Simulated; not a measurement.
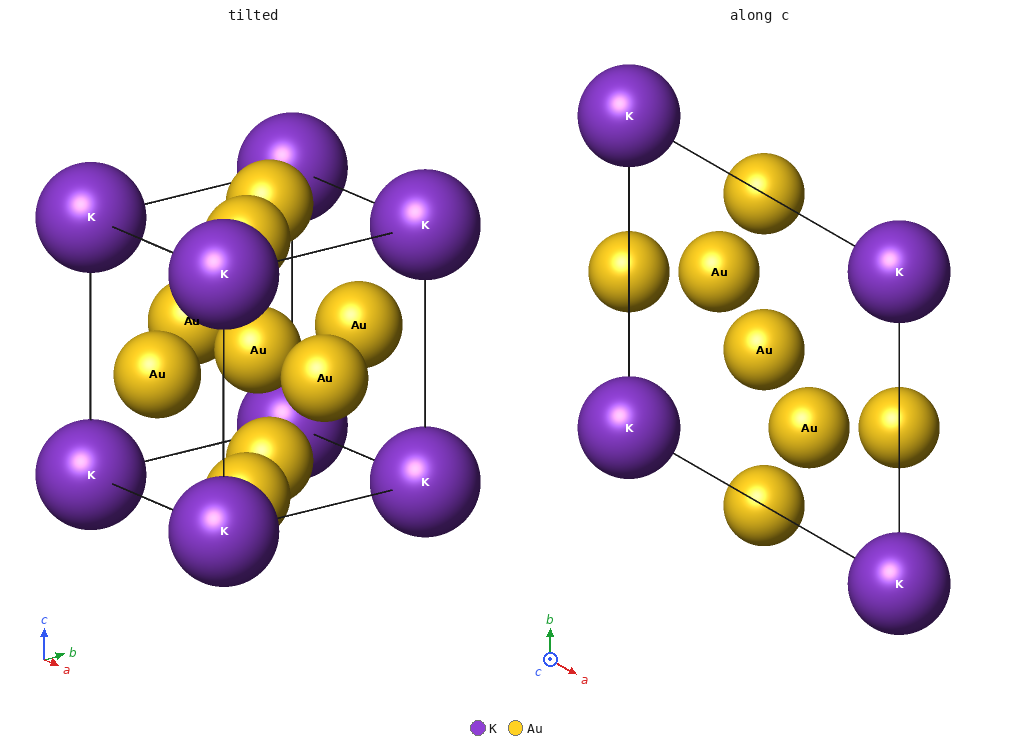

An orthographic spheres-only view of the structure, slightly off an axis and along the c axis. Lines trace the edges of the conventional unit cell.

KAu$_{5}$, CaCu₅ type, space group P6/mmm (No. 191), a = 5.821 Å, b = 5.821 Å, c = 4.524 Å, α = 90.00°, β = 90.00°, γ = 120.00°. Origin of the cell: a structure as deposited in the Crystallography Open Database. Earlier steps of the study may have refined or changed the cell and positions. It went into a calculation with the program.

This one geometry was computed with an electronic-structure code (DFT, plane waves, PAW) at four levels of theory: PBEsol, r2SCAN, PBE and PBE with spin-orbit coupling.

Question: Which level gives the highest pressure at this volume, and what does that say about its equilibrium volume?

Answer: Highest: PBE (0.0 GPa), which points to the largest equilibrium volume. Lowest, with the smallest volume: PBEsol (-5.2 GPa). Levels within 0.5 GPa of each other can't be told apart.

Question: How does the band gap change with the level of theory?

Answer: All levels give a metal.

Question: Collect the results in a table.

Answer:
| level | cutoff (eV) | k-mesh of the run's cell | gap (eV) | pressure (GPa) |
| --- | --- | --- | --- | --- |
| PBEsol | 420 | 9×9×8 | metal | -5.2 |
| r2SCAN | 500 | 9×9×8 | metal | -2.8 |
| PBE | 420 | 9×9×8 | metal | 0.0 |
| PBE with spin-orbit coupling | 420 | 9×9×8 | metal | -1.0 |

Gaps are taken on the k-mesh or band path of each run.

Wall time of the runs with 6 atoms in the input: PBE single point, 2.1 min; PBEsol single point, 2.4 min; r2SCAN single point, 3.4 min; PBE single point with spin-orbit coupling, 10 min. They ran on one thread of Arm Neoverse V2. Launch command: `dft run input.yaml --threads 1 --pin off --max-ram 2560MiB --backend cpu --events-out ev --progress --plain --runs-dir out`. This isn't a like-for-like benchmark. The hosts were shared with other jobs. The program was a development build.
